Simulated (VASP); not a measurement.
## Cu: 7 runs along one coordinate

System: Cu (Cmcm, 2 atoms in the cell).
Method: Kohn-Sham DFT of a periodic cell, PBE, VASP PAW PBE potentials, recommended, no spin polarisation (VASP 6.6.1).

The 7 runs differ only in the geometry, by an even scaling of the cell at fixed fractional positions. The structure derives from a Materials Project entry.

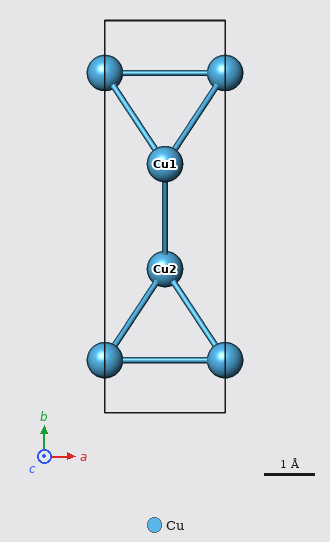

Figure 1. The structure of run 4 (ball-and-stick view of the cell 2 times as large as that of the calculation, set on its symmetry axes, along the c axis; atoms are numbered from 1 in the order of the input).

**INCAR of run 4**
```
SYSTEM = Cu
PREC = Accurate
ENCUT = 520
EDIFF = 1E-7
ISMEAR = -1
SIGMA = 0.05
LREAL = .False.
LASPH = .True.
NELM = 60
ALGO = Normal
ISIF = 2
LWAVE = .False.
LCHARG = .False.
GGA = PE
NBANDS = 18
```

**KPOINTS of run 4**
```
Automatic mesh
0
Gamma
  11 11 11
  0 0 0
```

**POSCAR of run 4**
```
Cu
1.0
    1.2184636900     -3.9763780104      0.0000000000
    1.2184636900      3.9763780104      0.0000000000
    0.0000000000      0.0000000000      2.4754955235
Cu
2
Direct
    0.8661333500      0.1338666500      0.7500000000
    0.1338666500      0.8661333500      0.2500000000
```

Command:
```bash
cat potpaw_PBE.64/Cu/POTCAR > POTCAR
mpirun -np 1 vasp_std > vasp.out
```

Run 2 has the same physical settings and fractional positions; its lattice vectors (Å) are:
```
   1.201996   -3.922637    0.000000
   1.201996    3.922637    0.000000
   0.000000    0.000000    2.442039
```

**Results, with one run withheld**

```csv
run,volume per atom (Å³),"free energy per atom, from the lowest run given (meV)",pressure (GPa)
1,11.274,69.49,18.55
2,11.514,?,?
3,11.754,26.19,10.47
4,11.994,12.95,7.08
5,12.234,4.49,4.05
6,12.474,0.34,1.36
7,12.714,0.00,−1.04
```

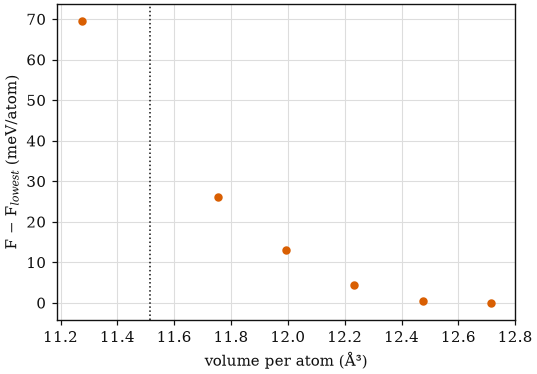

Figure 2. Free energy per atom of the runs given; the dotted line marks run 2.

Fit the runs given and predict run 2.

A cubic polynomial in V^(−2/3) (the Birch–Murnaghan form), fitted to the 6 runs given, misses them by at most 0.01 meV per atom. With x = V^(−2/3) − 0.19017 Å⁻², it reads F = 10.232 + 3761 x + 3.4059e+05 x² + 8.3944e+05 x³ (meV per atom). At run 2 it gives 44.82 meV per atom, and the run itself gives 44.82. The slope of the fit gives a pressure −dF/dV of 14.37 GPa there, and the run prints 14.27 GPa. The two needn't agree exactly: the fit is approximate, and the printed stress carries an error of its own. The fit has its minimum at 12.615 Å³ per atom, where V d²F/dV² gives 125 GPa. Cell shape and fractional positions are held, so this is the stiffness under even scaling; the relaxed bulk modulus wasn't computed.

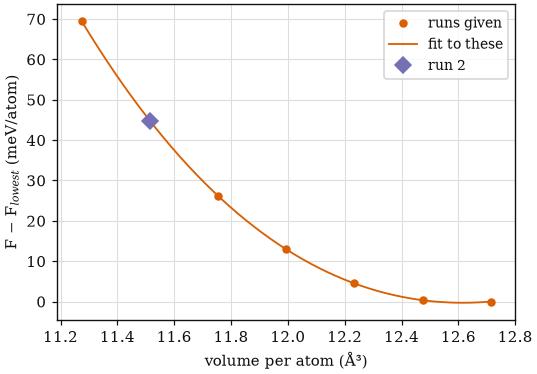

Figure 3. The fit and the withheld run.

**OSZICAR and lines of OUTCAR (run 2)**
```
N       E                     dE             d eps       ncg     rms          rms(c)
DAV:   1     0.122775463265E+03    0.12278E+03   -0.10445E+04  8322   0.221E+03
DAV:   2    -0.235435693164E+01   -0.12513E+03   -0.11857E+03  7802   0.289E+02
DAV:   3    -0.877297495213E+01   -0.64186E+01   -0.62022E+01  8600   0.877E+01
DAV:   4    -0.884322754206E+01   -0.70253E-01   -0.70203E-01  9308   0.101E+01
DAV:   5    -0.884414422774E+01   -0.91669E-03   -0.91665E-03  9534   0.988E-01    0.108E+01
DAV:   6    -0.774120259420E+01    0.11029E+01   -0.10692E+01  8364   0.935E+01    0.502E+00
DAV:   7    -0.711773195496E+01    0.62347E+00   -0.20303E+00  8456   0.379E+01    0.809E-01
DAV:   8    -0.709601376130E+01    0.21718E-01   -0.20632E-02  9634   0.175E+00    0.493E-01
DAV:   9    -0.709170108847E+01    0.43127E-02   -0.56870E-03  9750   0.209E+00    0.504E-02
DAV:  10    -0.709162904554E+01    0.72043E-04   -0.25024E-04 11888   0.162E-01    0.843E-03
DAV:  11    -0.709163162447E+01   -0.25789E-05   -0.37307E-06  9554   0.187E-02    0.532E-03
DAV:  12    -0.709163035327E+01    0.12712E-05   -0.52824E-07 10532   0.153E-02    0.103E-03
DAV:  13    -0.709163010622E+01    0.24705E-06   -0.22350E-08  4710   0.363E-03    0.189E-04
DAV:  14    -0.709163008664E+01    0.19581E-07   -0.62249E-09  4524   0.887E-04
   1 F= -.70916301E+01 E0= -.70896812E+01  d E =-.389770E-02
[... from OUTCAR:]
  free energy    TOTEN  =        -7.09163009 eV
  energy without entropy =       -7.08773238  energy(sigma->0) =       -7.08968124
 E-fermi :   7.9321     XC(G=0): -12.8367     alpha+bet :-13.7694
  free  energy   TOTEN  =        -7.0916300866 eV
  energy  without entropy=       -7.0877323843  energy(sigma->0) =       -7.08968124
```

Wall time of the runs with 2 atoms in the input: PBE single point, 66 s; PBE equation of state (6 runs), 79 to 90 s each. They ran on one MPI rank of Intel Xeon Platinum 8375C (Ice Lake). The times give a sense of scale, and aren't a controlled comparison. The hosts were shared, so the times are rough.
